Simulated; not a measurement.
System: BeS, space group F-43m (No. 216).

Starting cell:
```yaml
crystal:
  lattice:
    - [0.00000, 2.43804, 2.43804]
    - [2.43804, 0.00000, 2.43804]
    - [2.43804, 2.43804, 0.00000]
  atoms:
    - { symbol: Be, position: [0.00000, 0.00000, 0.00000] }
    - { symbol: S, position: [0.75000, 0.75000, 0.75000] }
```

Calculation: plane-wave density functional theory, PAW datasets, fixed occupations: proper piezoelectric stress tensor with relaxed ions (rows x y z of polarisation, columns xx yy zz yz xz xy, engineering shears) from finite strains and Berry phases. Level: PBE, no spin polarisation.

```csv
setting,value
PAW set,soft_2
wave cutoff,420 eV
k mesh,12×12×12
```

Predict the piezoelectric tensor e in Voigt notation.

The largest components, equal in size at 0.233 C/m², are e14, e25 and e36. Three components exceed 1 % of the largest: e14 = 0.233, e25 = 0.233, e36 = 0.233 C/m².

```
      xx     yy     zz     yz     xz     xy
x  0.000  0.000  0.000  0.233  0.000  0.000
y  0.000  0.000  0.000  0.000  0.233  0.000
z  0.000  0.000  0.000  0.000  0.000  0.233
```

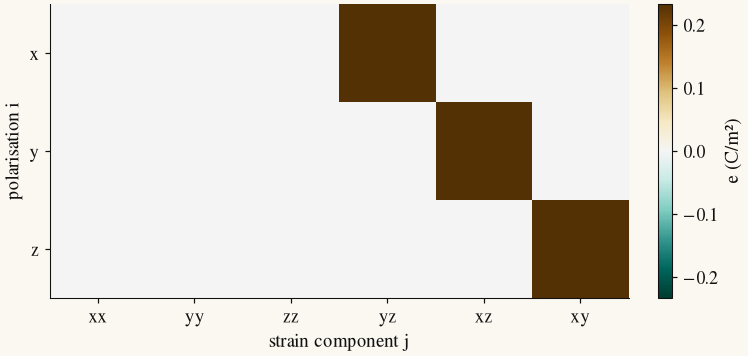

The PBE elastic-constant run behind this (2 atoms in its input) needed 20 s of wall time on 4 threads of Arm Neoverse V2, with a peak memory of 0.37 GiB. The command was `dft run input.yaml --threads 4 --pin off --max-ram 9216MiB --backend cpu --events-out ev --progress --plain --runs-dir out`. The host was shared, and the program was a development build.
